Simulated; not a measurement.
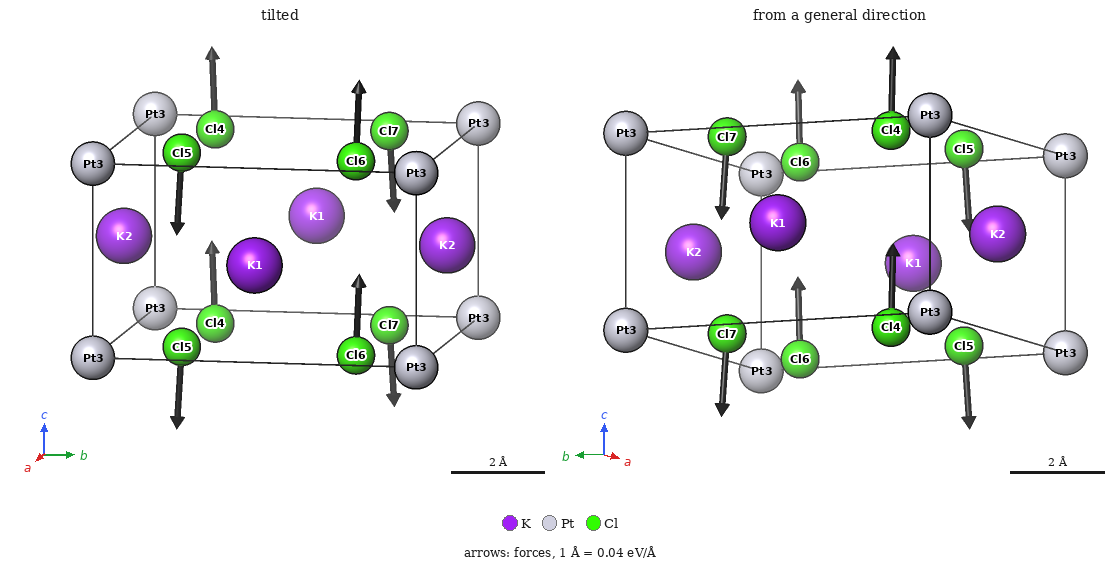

A spheres-only rendering, viewed slightly off an axis and from a general direction. One simulation cell is framed, with atoms on its boundary repeated. The arrows are the computed forces on the atoms.

System: K2PtCl4. Results below were computed with an electronic-structure code, DFT PBE, scalar-relativistic, plane waves, PAW; the settings were plane-wave cutoff 420 eV, a 4×4×6 k-point grid, Gaussian smearing of 0.05 eV, no spin polarisation.

Question: Judging by the arrows, is the geometry relaxed?

Answer: No. The atoms still feel forces of up to about 0.057 eV/Å, above a usual threshold of 0.01 to 0.03 eV/Å.

Question: Which atom is pushed hardest?

Answer: All Cl atoms, about 0.057 eV/Å.

Its origin is a structure as deposited in the Crystallography Open Database. The cell was then strained or its atoms displaced on purpose. It was run through an electronic-structure code as a DFT input.

The PBE single point behind this (7 atoms in its input) took 3.8 s (wall time) on 2 threads of Intel Xeon 6975P-C (Granite Rapids), with a peak memory of 0.52 GiB. The host was shared with other jobs. The program was a development build.
